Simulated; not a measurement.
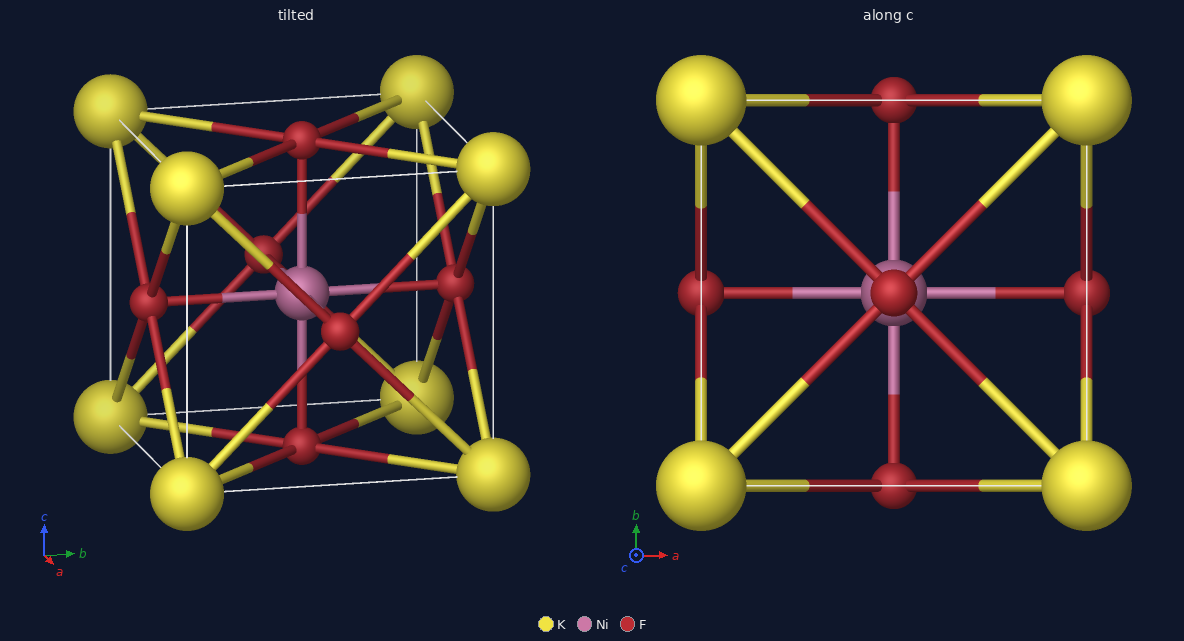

A ball-and-stick rendering, viewed slightly off an axis and along the c axis. Lines trace the edges of the conventional unit cell.

Edges and angles: a = 4.130 Å, b = 4.130 Å, c = 4.130 Å, α = 90.00°, β = 90.00°, γ = 90.00°.

Contacts drawn as bonds: F–K up to 3.38 Å, F–Ni up to 2.35 Å (cut-off distances).

> Read off the composition.

KNiF3. The cell holds 1 K, 1 Ni, 3 F, counting shared atoms by their share.

> Which of the 230 space groups is it?

Pm-3m (No. 221), with K on 1a, Ni on 1b and F on 3c.

> What structure family is shown?

Cubic perovskite.

> What is the coordination of Ni?

Six F in an octahedral arrangement at about 2.1 Å.

> Does the bonding give isolated units, chains, sheets or a framework?

The bonds build a three-dimensional framework.

The cell started as a structure based on an entry of the Crystallography Open Database. The cell was then strained or its atoms displaced on purpose. It was the input of a calculation with the program.

At this level of theory the run's own cell isn't at rest (stretched, at -6 GPa), so its distances can differ from those at equilibrium, the more so the softer the solid.

The PBEsol single point behind this (5 atoms in its input) needed 29 s on one thread of Arm Neoverse V2, with a peak memory of 0.45 GiB. Command: `dft run input.yaml --threads 1 --pin off --max-ram 2560MiB --backend cpu --events-out ev --progress --plain --runs-dir out`. The host was shared, so the time is rough. The program was a development build.
